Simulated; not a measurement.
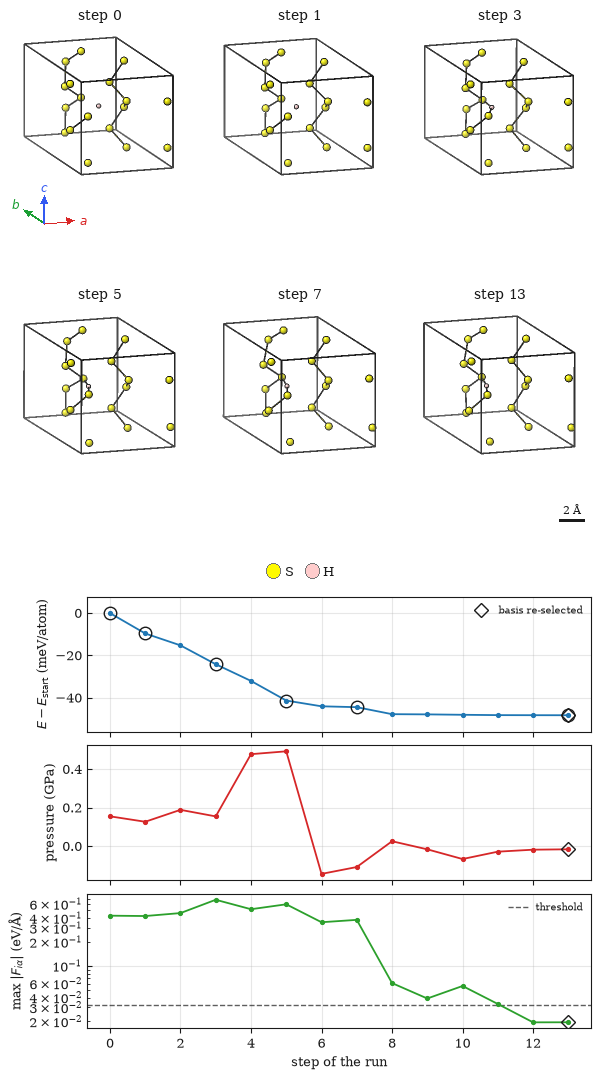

Frames of a relaxation of a crystal of HS$_{18}$ (set up in C2) (coarse preliminary run), marked on the history of the run. Style: ball-and-stick. Shown: the cell of the calculation (origin shifted), from a free direction.

Case: 1 H put on empty site 1 of 2 host cells, relaxed.

Computed with DFT PBE+D3(BJ), scalar-relativistic, plane waves, PAW. Set-up: plane-wave cutoff 420 eV; k-point mesh 3 × 3 × 2; occupations gaussian; smearing width 0.1 eV; no spin polarisation; cell and atoms relaxed; force threshold 0.0325 eV/Å; at most 70 steps.

**Describe the path.**

The H atom moves most relative to the cell: 1.04 Å along −a. By element the largest moves are H 1.04 Å, S 0.37 Å. The volume changes by +0.7 %, with a 7.464 → 7.588 Å (+1.7 %), b 7.464 → 7.338 Å (−1.7 %), c 8.759 → 8.927 Å (+1.9 %), α 90.0° → 90.4°, γ 120.0° → 121.1°. Among the contacts that change: H–S 2.331 → 1.637 Å, S–S 2.071 → 2.452 Å, S–S 2.071 → 1.990 Å, S–S 2.071 → 2.103 Å. New near contacts form: H–S (2.33 → 1.64 Å). Among the angles between lasting bonds that change: S–S–S 104.2° → 100.4°, S–S–S 104.2° → 101.5°, S–S–S 104.2° → 106.9°. The space group stays C2 (No. 5). Over 12 accepted moves (13 points after the start) the energy falls by 48.2 meV per atom. Largest force component: 0.43 eV/Å at the start, 0.02 eV/Å at the end. Pressure: 0.15 GPa at the start and −0.02 GPa at the end. The SCF was repeated once at an unchanged geometry on a basis and grid sized afresh for the cell, which shifted the energy by less than 0.05 meV per atom at most. Energy changes below include the shifts from bases selected anew. From step 0 to 1: the H atom moves most (0.20 Å), volume −1.6 %, energy −9.6 meV per atom. From step 1 to 3: the H atom moves most (0.39 Å), volume −1.0 %, energy −14.5 meV per atom. From step 3 to 5: the H atom moves most (0.29 Å), volume +1.6 %, energy −17.2 meV per atom. From step 5 to 7: S atoms move most (0.18 Å), volume +2.2 %, energy −3.1 meV per atom. From step 7 to 13: S atoms move most (0.04 Å), volume −0.4 %, energy −3.8 meV per atom.

```
step  E − E(0), meV/atom  largest force component, eV/Å  pressure, GPa  volume, Å³/atom                      note
   0                0.00                         0.4281           0.15           22.240                          
   1               -9.63                         0.4237           0.13           21.875                          
   2              -15.25                         0.4615           0.19           21.676                          
   3              -24.15                         0.6786           0.15           21.647                          
   4              -32.04                         0.5161           0.48           21.596                          
   5              -41.31                         0.5951           0.49           21.999                          
   6              -44.02                         0.3540          -0.14           22.437                          
   7              -44.43                         0.3793          -0.11           22.482                          
   8              -47.74                         0.0608           0.03           22.571                          
   9              -47.83                         0.0389          -0.02           22.407                          
  10              -48.03                         0.0559          -0.07           22.351                          
  11              -48.19                         0.0332          -0.03           22.410                          
  12              -48.22                         0.0195          -0.02           22.395                          
  13              -48.24                         0.0195          -0.02           22.395  same geometry, new basis
```

The PBE+D3(BJ) cell relaxation behind this (19 atoms in its input) took 3.5 min on 2 threads of Arm Neoverse V1, with a peak memory of 0.74 GiB. The command was `dft run input.yaml --threads 2 --pin off --max-ram 5120MiB --backend cpu --events-out ev --progress --plain --runs-dir out`. The machine was shared with other jobs. The program was a development build.
